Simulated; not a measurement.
```yaml
crystal:
  lattice:
    - [6.65089, 0.00000, 0.00000]
    - [0.00000, 6.65089, 0.00000]
    - [0.00000, 0.00000, 3.84477]
  atoms:
    - { symbol: Si, position: [0.17880, 0.17880, 0.00000] }
    - { symbol: Si, position: [0.67880, 0.67880, 0.50000] }
    - { symbol: Si, position: [0.32120, 0.32120, 0.50000] }
    - { symbol: Si, position: [0.82120, 0.82120, 0.00000] }
    - { symbol: Si, position: [0.82120, 0.17880, 0.00000] }
    - { symbol: Si, position: [0.32120, 0.67880, 0.50000] }
    - { symbol: Si, position: [0.17880, 0.82120, 0.00000] }
    - { symbol: Si, position: [0.67880, 0.32120, 0.50000] }
```

Space group I4/mmm; a cell that goes back to a database of computed crystals (as listed there, or changed since), not necessarily the ambient phase.

These are results of DFT LDA, scalar-relativistic, plane waves, PAW, not measurements.

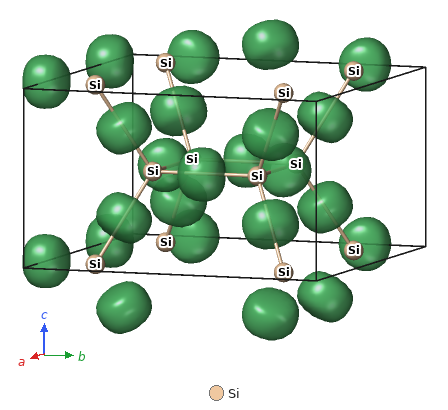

Si. Isosurface of the electron localisation function at 0.85 (green), seen slightly off an axis. Only the valence region is drawn (cores and ρ < 0.01 e/Å³ removed). Sticks mark near contacts.

Describe the localisation domains.

Answer. The ELF exceeds this value in 16 regions between bonded Si–Si atoms (shared pairs), counted in one cell of 8 atoms. Regions shared between cells count once. Profiles from the grid: Si–Si (2.34 Å): the ELF peaks at about 0.95 between the atoms; a shared electron pair.

Cost: a run of the LDA single point behind this (4 atoms in its input) took 30 s of wall time on one thread of Intel Xeon at 2.5 GHz (Skylake/Cascade Lake), with a peak memory of 0.44 GiB. Launch command: `dft run input.yaml --threads 1 --pin off --max-ram 2560MiB --backend cpu --events-out ev --progress --plain --runs-dir out`. The host was shared, so the time is rough. The program was a development build.
